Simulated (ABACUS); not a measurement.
**A series of single points on AlGaP$_{2}$**

System: AlGaP$_{2}$ (P-4m2, 4 atoms in the cell).
Method: Kohn-Sham DFT of a periodic cell, PBEsol, PseudoDojo NC SR 0.4.1 PBEsol standard, no spin polarisation (ABACUS 3.10.1).

The 7 runs differ only in the geometry, by an even scaling of the cell at fixed fractional positions. The structure derives from a Materials Project entry.

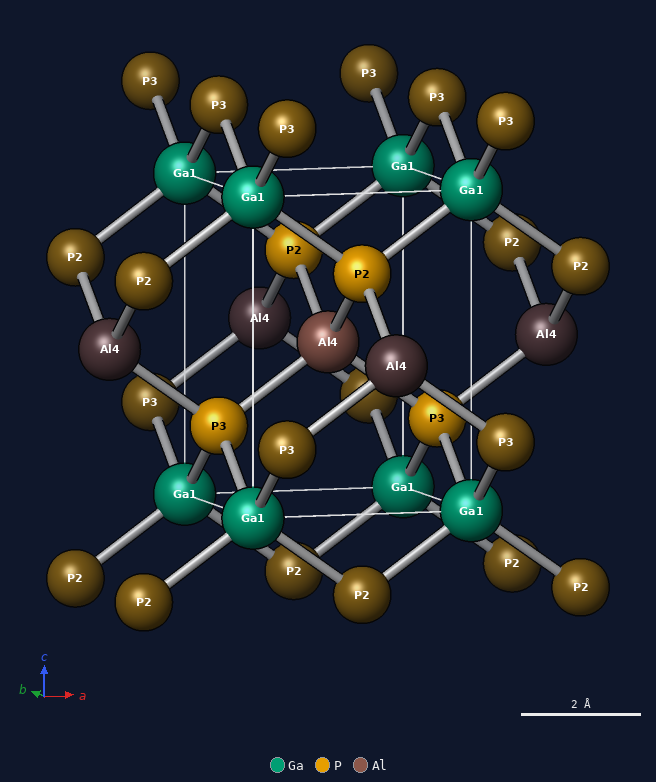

Figure 1. The structure of run 4 (ball-and-stick view of the cell of the calculation, seen slightly off an axis; neighbours outside the cell are drawn fainter; atoms are numbered from 1 in the order of the input). An atom can appear more than once, as a periodic image.

### Input file of run 4
```
INPUT_PARAMETERS
suffix              AlGaP2
calculation         scf
basis_type          pw
pseudo_dir          ./
symmetry            1
dft_functional      pbesol
ecutwfc             81
pseudo_rcut         7
nspin               1
nbands              17
ks_solver           dav
smearing_method     fd
smearing_sigma      0.00367493
scf_thr             1e-08
scf_nmax            100
mixing_type         broyden
mixing_beta         0.7
cal_force           1
cal_stress          1
kpar                4
```

### File STRU of run 4
```
ATOMIC_SPECIES
Ga 69.7230 Ga.upf
P 30.9738 P.upf
Al 26.9815 Al.upf

LATTICE_CONSTANT
1.8897261246

LATTICE_VECTORS
3.8654923400 0.0000000000 0.0000000000
0.0000000000 3.8654923400 0.0000000000
0.0000000000 0.0000000000 5.4556078100

ATOMIC_POSITIONS
Direct

Ga
0.0
1
0.0000000000 0.0000000000 0.0000000000 1 1 1

P
0.0
2
0.5000000000 0.0000000000 0.7496088000 1 1 1
0.0000000000 0.5000000000 0.2503912000 1 1 1

Al
0.0
1
0.5000000000 0.5000000000 0.5000000000 1 1 1
```

### File KPT of run 4
```
K_POINTS
0
Gamma
7 7 5 0 0 0
```

Command:
```bash
OMP_NUM_THREADS=1 mpirun -np 4 abacus > log
```

Lattice vectors (Å) and fractional positions of run 4:
```
   3.865492    0.000000    0.000000
   0.000000    3.865492    0.000000
   0.000000    0.000000    5.455608
Ga  0.000000  0.000000  0.000000
P   0.500000  0.000000  0.749609
P   0.000000  0.500000  0.250391
Al  0.500000  0.500000  0.500000
```

Run 3 differs from it as follows:
```diff
-3.8654923400 0.0000000000 0.0000000000
-0.0000000000 3.8654923400 0.0000000000
-0.0000000000 0.0000000000 5.4556078100
+3.8395486567 0.0000000000 0.0000000000
+0.0000000000 3.8395486567 0.0000000000
+0.0000000000 0.0000000000 5.4189918892
```

### Results, with one run withheld

| run | volume per atom (Å³) | free energy per atom, from the lowest run given (meV) | pressure (GPa) | gap on the mesh (eV) |
| --- | --- | --- | --- | --- |
| 1 | 19.157 | 18.98 | 5.61 | 1.39 |
| 2 | 19.564 | 7.53 | 3.41 | 1.43 |
| 3 | 19.972 | ? | ? | ? |
| 4 | 20.379 | 0.00 | −0.34 | 1.50 |
| 5 | 20.787 | 2.91 | −1.94 | 1.53 |
| 6 | 21.195 | 9.68 | −3.38 | 1.56 |
| 7 | 21.602 | 19.91 | −4.67 | 1.59 |

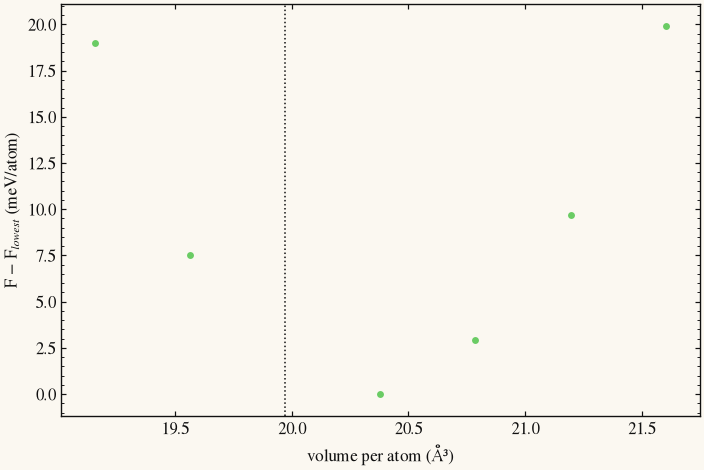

Figure 2. Free energy per atom of the runs given; the dotted line marks run 3.

Fit the runs given and predict run 3.

A cubic polynomial in V^(−2/3) (the Birch–Murnaghan form), fitted to the 6 runs given, misses them by under 0.01 meV per atom. With x = V^(−2/3) − 0.13387 Å⁻², it reads F = 0.091288 − 688.63 x + 6.7494e+05 x² + 7.6402e+05 x³ (meV per atom). At run 3 it gives 1.38 meV per atom, and the run itself gives 1.38. The slope of the fit gives a pressure −dF/dV of 1.45 GPa there, and the run prints 1.44 GPa. The fit has its minimum at 20.300 Å³ per atom, where V d²F/dV² gives 85.7 GPa. Cell shape and fractional positions are held, so this is the stiffness under even scaling; the relaxed bulk modulus wasn't computed. The gap on the mesh goes, without turning, from 1.39 eV in run 1 to 1.59 eV in run 7; run 3 has 1.47 eV. These are gaps of this functional on this mesh, which can miss the band edges; they aren't the measured gap.

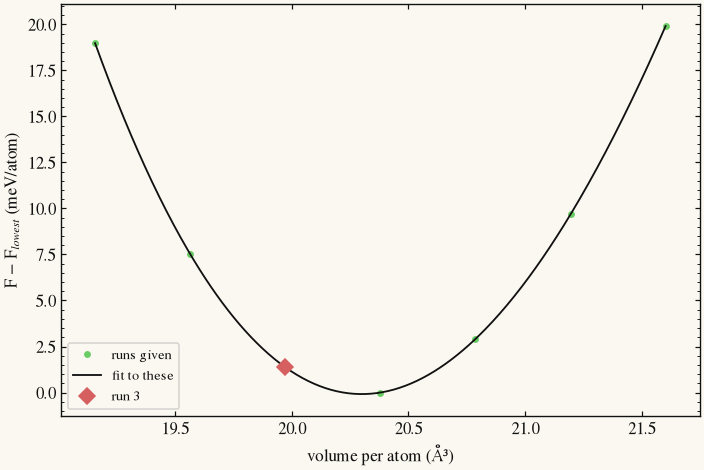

Figure 3. The fit and the withheld run.

### Some lines of the output (run 3)
```
[...]
                             Volume (A^3) = 79.8874
 E_Fermi        0.4940966295         6.7225295244
 E_Fermi        0.5233170133         7.1200932407
 E_Fermi        0.5226522971         7.1110493134
 E_Fermi        0.5250814371         7.1440994589
 E_Fermi        0.5253312004         7.1474976627
 E_Fermi        0.5254044597         7.1484944063
 E_Fermi        0.5254101815         7.1485722553
 E_KS(sigma->0) -185.1696137061      -2519.3618428617
 E_Fermi        0.5254173513         7.1486698061
 final etot is -2519.3618429 eV
 EFERMI = 7.1486698061 eV
 TOTAL-PRESSURE: 14.357941 KBAR
 !FINAL_ETOT_IS -2519.3618428732288521 eV
```

Time and hardware: 7 timed runs behind this (PBEsol equation of state; inputs of 4 atoms) needed 12 to 15 s of wall time each (median 13 s), on 4 MPI ranks of Intel Xeon 6975P-C (Granite Rapids). The hosts were shared with other jobs.
